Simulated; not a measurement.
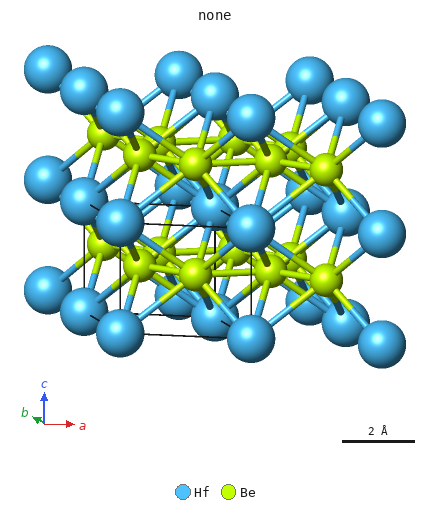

Crystalline HfBe2 (set up in P6/mmm), relaxed (cell and atoms) with several dispersion corrections. The picture shows the result with none. The picture is a ball-and-stick view of the cell of the calculation, repeated 2 × 2 × 2 with one cell outlined, seen slightly off an axis.

Computed with an electronic-structure code: PBEsol, built-in PAW. (plane-wave cutoff 420 eV; k-point mesh 8 × 8 × 8; occupations fermi-dirac; smearing width 0.05 eV; no spin polarisation; cell and atoms relaxed; force threshold 0.01 eV/Å)

| dispersion correction | volume (Å³/atom) | a (Å) | c (Å) |
| --- | --- | --- | --- |
| none | 12.839 | 3.772 | 3.126 |
| D3(BJ)-ATM | 12.475 | 3.733 | 3.101 |
| D3(BJ) | ? | ? | ? |
| D4 | 12.738 | 3.761 | 3.119 |

**Fill in the missing row.**

With D3(BJ) the volume is the smallest of the series, below D3(BJ)-ATM (12.475). The calculation gives 12.399 Å³/atom (a = 3.725 Å, c = 3.095 Å). In order of volume: D3(BJ) < D3(BJ)-ATM < D4 < none; the spread is 3.5 %.

Whether another phase lies lower wasn't checked.

Cost: 4 timed runs behind this (inputs of 3 atoms) needed 2.5 to 3.5 s of wall time each, on 2 threads of AMD EPYC 9R45 (Zen 5). For example: PBEsol cell relaxation, 2.5 s; PBEsol+D4 cell relaxation, 3.4 s. Each time covers all that its run computed. The hosts were shared, so the times are rough. The program was a development build.
